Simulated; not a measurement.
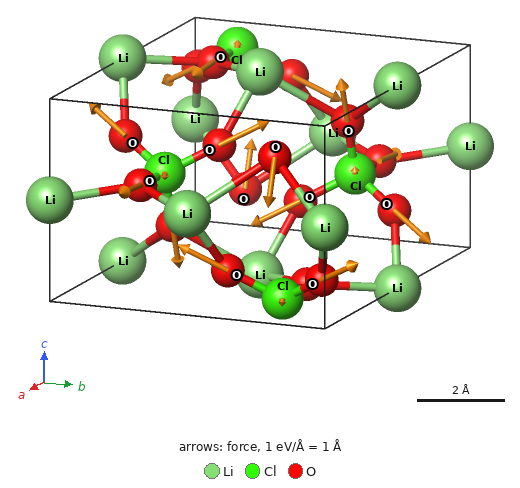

Starting geometry of a crystal of LiClO4 (set up in Pnma) with the computed forces as orange arrows. Style: ball-and-stick. Shown: the cell of the calculation, slightly off an axis.

Computed with DFT, PBE, plane-wave PAW, default files, scalar-relativistic. Set-up: plane-wave cutoff 420 eV; k-point mesh 3 × 3 × 4; occupations fermi dirac; smearing width 0.02 eV; no spin polarisation; atoms relaxed in a fixed cell; force threshold 0.02 eV/Å; at most 60 steps.

### Is this structure relaxed? If not, where do the atoms go?

It isn't relaxed: the largest force vector, on O atoms, is 1.32 eV/Å. The final displacements follow the starting forces only in part (cosine between the two patterns 0.57). The largest moves, 0.055 Å, are those of O atoms. By element the largest moves are O 0.055 Å, Cl 0.028 Å. Li stays in place. The lattice vectors keep their values. Near-neighbour distances that change, for instance: Cl–O 1.449 → 1.474 Å, Li–O 2.412 → 2.388 Å, Cl–O 1.430 → 1.453 Å, Li–O 2.174 → 2.159 Å. The space group stays Pnma (No. 62). After 5 geometry steps the energy has fallen by 0.235 eV per cell of the calculation. The largest force component goes from 1.2 to 0.018 eV/Å.

Time and hardware: a run of the calculation behind this (24 atoms in its input) needed 56 s on one thread of Intel Xeon 6975P-C (Granite Rapids). The command was `dft run input.yaml --threads 1 --pin off --max-ram 2560MiB --backend cpu --events-out ev --progress --plain --runs-dir out`. The host was shared, and the program was a development build.
